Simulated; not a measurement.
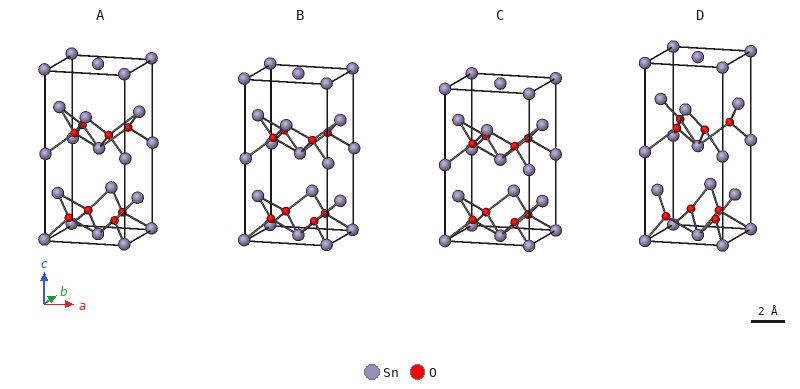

4 geometries from one relaxation of solid SnO (set up in Cmc2_1) (coarse preliminary run), in shuffled order. A ball-and-stick model of the conventional cell (2 times the calculation's cell), seen slightly off an axis. Lengths and directions refer to the drawn axes.

Method: DFT PBE+D3(BJ), scalar-relativistic, plane waves, PAW. (plane-wave cutoff 420 eV; k-point mesh 6 × 6 × 2; occupations gaussian; smearing width 0.1 eV; no spin polarisation; cell and atoms relaxed; force threshold 0.05 eV/Å; at most 80 steps)

> Order the frames from highest to lowest energy.

D, A, B, C. They are steps 0, 1, 2, 8, at +969 meV per atom, +208 meV per atom, +65.6 meV per atom relative to the last. The largest moves relative to the cell, 0.38 Å, are those of O atoms. Largest moves by element: O 0.38 Å, Sn 0.32 Å. The drawn cell changes as follows: a 5.000 → 5.418 Å (+8.4 %), b 5.720 → 5.419 Å (−5.3 %), c 11.120 → 9.509 Å (−14.5 %); the volume changes by −12.2 %. Near-neighbour distances that change, for instance: O–O 1.800 → 2.709 Å, O–Sn 2.765 → 2.240 Å, O–Sn 2.527 → 2.241 Å, O–Sn 1.992 → 2.241 Å. New near contacts form, among them: O–Sn (2.77 → 2.24 Å). Among the angles between lasting bonds that change: Sn–O–Sn 127.7° → 105.6°, Sn–O–Sn 108.3° → 117.5°, O–Sn–O 108.3° → 117.5°. The space group (tolerance 0.01 Å) goes from Cmc2_1 (No. 36) to P4/nmm (No. 129). After 6 accepted moves (8 points after the start) the energy has fallen by 969 meV per atom. The largest force component goes from 8.7 to 0.0018 eV/Å. The pressure goes from 8.48 to 0.01 GPa. The SCF was repeated twice at an unchanged geometry on a basis and grid sized afresh for the cell, which shifted the energy by 0.8 meV per atom at most.

Timing: a run of the PBE+D3(BJ) cell relaxation behind this (8 atoms in its input) needed 61 s on 4 threads of Intel Xeon Platinum 8259CL (Skylake/Cascade Lake), with a peak memory of 0.61 GiB. The command was `dft run input.yaml --threads 4 --pin off --max-ram 12288MiB --backend cpu --events-out ev --progress --plain --runs-dir out`. The host was shared, and the program was a development build.
